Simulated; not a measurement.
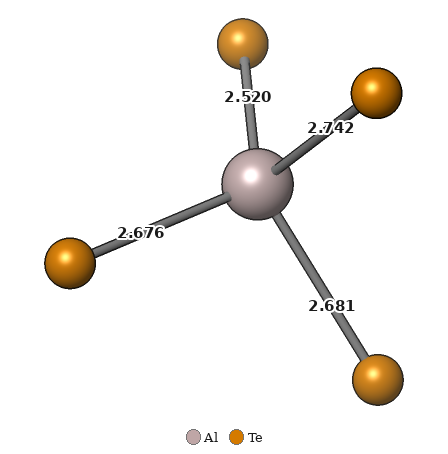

The surroundings of site Al1 (at 0.658, 0.655, 0.157) in Al$_{2}$Te$_{3}$ in space group R3, with bond lengths in Å.

Source of the atomic positions: coordinates from a relaxation with the program, DFT PBE+D3(BJ), scalar-relativistic, plane waves, PAW.

```yaml
crystal:
  lattice:
    - [7.17482, 0.00000, 0.00000]
    - [-3.58741, 6.21358, 0.00000]
    - [0.00000, 0.00000, 20.70809]
  atoms:
    - { symbol: Al, position: [0.65832, 0.65517, 0.15668] }
    - { symbol: Al, position: [0.33333, 0.66667, 0.02254] }
    - { symbol: Al, position: [0.99685, 0.34168, 0.15668] }
    - { symbol: Al, position: [0.34483, 0.00315, 0.15668] }
    - { symbol: Te, position: [0.69234, 0.66845, 0.03544] }
    - { symbol: Te, position: [0.00000, 0.00000, 0.21487] }
    - { symbol: Te, position: [0.97611, 0.30766, 0.03544] }
    - { symbol: Te, position: [0.33333, 0.66667, 0.21634] }
    - { symbol: Te, position: [0.33155, 0.02389, 0.03544] }
    - { symbol: Te, position: [0.66667, 0.33333, 0.21991] }
    - { symbol: Al, position: [0.32499, 0.98850, 0.49002] }
    - { symbol: Al, position: [0.00000, 0.00000, 0.35587] }
    - { symbol: Al, position: [0.66352, 0.67501, 0.49002] }
    - { symbol: Al, position: [0.01150, 0.33648, 0.49002] }
    - { symbol: Te, position: [0.35901, 0.00178, 0.36877] }
    - { symbol: Te, position: [0.66667, 0.33333, 0.54820] }
    - { symbol: Te, position: [0.64277, 0.64099, 0.36877] }
    - { symbol: Te, position: [0.00000, 0.00000, 0.54967] }
    - { symbol: Te, position: [0.99822, 0.35723, 0.36877] }
    - { symbol: Te, position: [0.33333, 0.66667, 0.55324] }
    - { symbol: Al, position: [0.99165, 0.32183, 0.82335] }
    - { symbol: Al, position: [0.66667, 0.33333, 0.68920] }
    - { symbol: Al, position: [0.33018, 0.00835, 0.82335] }
    - { symbol: Al, position: [0.67817, 0.66982, 0.82335] }
    - { symbol: Te, position: [0.02568, 0.33512, 0.70210] }
    - { symbol: Te, position: [0.33333, 0.66667, 0.88153] }
    - { symbol: Te, position: [0.30944, 0.97432, 0.70210] }
    - { symbol: Te, position: [0.66667, 0.33333, 0.88300] }
    - { symbol: Te, position: [0.66488, 0.69056, 0.70210] }
    - { symbol: Te, position: [0.00000, 0.00000, 0.88657] }
```

Bond valence s = exp((R0 − d)/b), R0 fitted to published crystal structures with b = 0.37 Å; R0 in Å: Al3+–Te 2.509.

Question: Calculate the bond-valence sum of Al1 from the bonds drawn.

Answer: 1 × 0.971 + 1 × 0.637 + 1 × 0.628 + 1 × 0.533 = 2.77 v.u., against a formal valence of 3: underbonded (bonds long for this ion) by 0.23.

Question: And over the whole structure?

Answer:
```csv
site,"x, y, z",formal valence,bond-valence sum,difference
Al1,"0.658, 0.655, 0.157",+3,2.79,-0.21
Al2,"0.333, 0.667, 0.023",+3,2.81,-0.19
Te1,"0.692, 0.668, 0.035",−2,1.81,-0.19
Te2,"0.000, 0.000, 0.215",−2,1.93,-0.07
Te3,"0.333, 0.667, 0.216",−2,1.93,-0.07
Te4,"0.667, 0.333, 0.220",−2,1.88,-0.12
```

These sums include all anions within 5 Å. The global instability index (root mean square of the differences over all atoms) is 0.17 v.u.: moderate strain, common in real structures. Cells relaxed with PBE tend to have slightly long bonds, which lowers the sums.

Timing: the PBE+D3(BJ) cell relaxation behind this (10 atoms in its input) took 9.8 min of wall time on 2 threads of Arm Neoverse V1, with a peak memory of 1.1 GiB. The command was `dft run input.yaml --threads 2 --pin off --max-ram 5120MiB --backend cpu --events-out ev --progress --plain --runs-dir out`. The host was shared, so the time is rough. The program was a development build.
